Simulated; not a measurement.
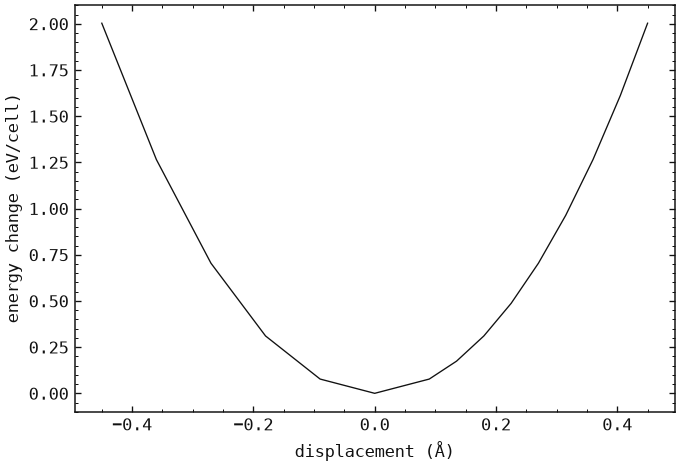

The plot gives the computed energy change against displacement for BAs, space group F-43m (No. 216).

Structure:
```
CELL_PARAMETERS angstrom
4.80882 0.00000 0.00000
0.00000 -4.80882 0.00000
0.00000 0.00000 -4.80882
ATOMIC_POSITIONS crystal
B 0.00000 0.00000 0.00000
B 0.50000 0.50000 0.00000
B 0.50000 0.00000 0.50000
B 0.00000 0.50000 0.50000
As 0.75000 0.75000 0.75000
As 0.25000 0.25000 0.75000
As 0.25000 0.75000 0.25000
As 0.75000 0.25000 0.25000
```

Method: one atom of a crystal moved along a line, all else fixed, by plane-wave density functional theory with PAW datasets, free energies less that of the undisturbed cell; scalar-relativistic. Level: PBE, no spin polarisation.

```tsv
setting	value
wave cutoff	420 eV
k mesh	6×6×6
occupations	Gaussian
smearing width	0.05 eV
k shift	(0, 0, 0) (mesh steps)
start	relaxed
moved atom	5
direction	(-0.7071, 0.7071, 0) (Cartesian unit vector)
```

The points at displacement −0.36, −0.18, 0.09, 0.27 and 0.45 follow from computed ones by symmetry.

Does the undistorted structure sit at the bottom of the curve?

Answer. Yes: the energy rises on both sides of the starting structure, which is therefore a minimum along this path.

What does the calculation give for the harmonic force constant k (E = k x²/2 near the start)?

Answer. 19 eV/Å².

Cost: 10 of the runs behind this (PBE single point; inputs of 8 atoms) took 3.8 to 17 s of wall time each (median 14 s), on one thread of Intel Xeon 6975P-C (Granite Rapids). Launch command: `dft run input.yaml --threads 1 --pin off --max-ram 2560MiB --backend cpu --events-out ev --progress --plain --runs-dir out`. The hosts were shared, and the program was a development build.
